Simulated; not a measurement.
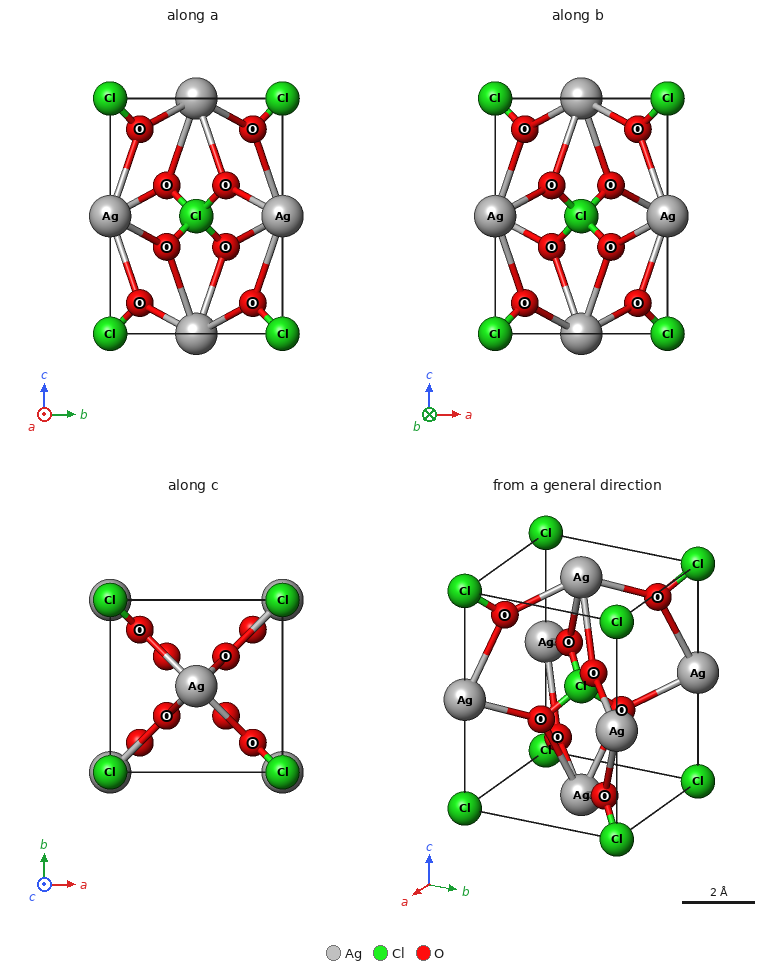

A ball-and-stick rendering, viewed along the a axis, along the b axis, along the c axis and from a general direction. The edges of the conventional unit cell are marked.

Connected in the drawing: Ag–O up to 2.74 Å, Cl–O up to 1.95 Å (cut-off distances).

Question: Which compound is drawn?

Answer: AgClO4. The cell holds 2 Ag, 2 Cl, 8 O, counting shared atoms by their share.

Question: Which Bravais lattice does it have?

Answer: Body-centred tetragonal.

Question: Space group?

Answer: I-42m (No. 121), with Ag on 2b, Cl on 2a and O on 8i.

Starting structure: a structure based on an entry of the Crystallography Open Database. It was relaxed at fixed volume with DFT PBE+D3(BJ), scalar-relativistic, plane waves, PAW.

At this level of theory the cell isn't at rest (compressed, at 4 GPa), so its distances can differ from those at equilibrium, the more so the softer the solid.

Time and hardware: the PBE+D3(BJ) fixed-volume relaxation behind this (6 atoms in its input) took 6 s (wall time) on 2 threads of AMD EPYC 9B45 (Zen 5), with a peak memory of 0.44 GiB. The host was shared with other jobs. The program was a development build.
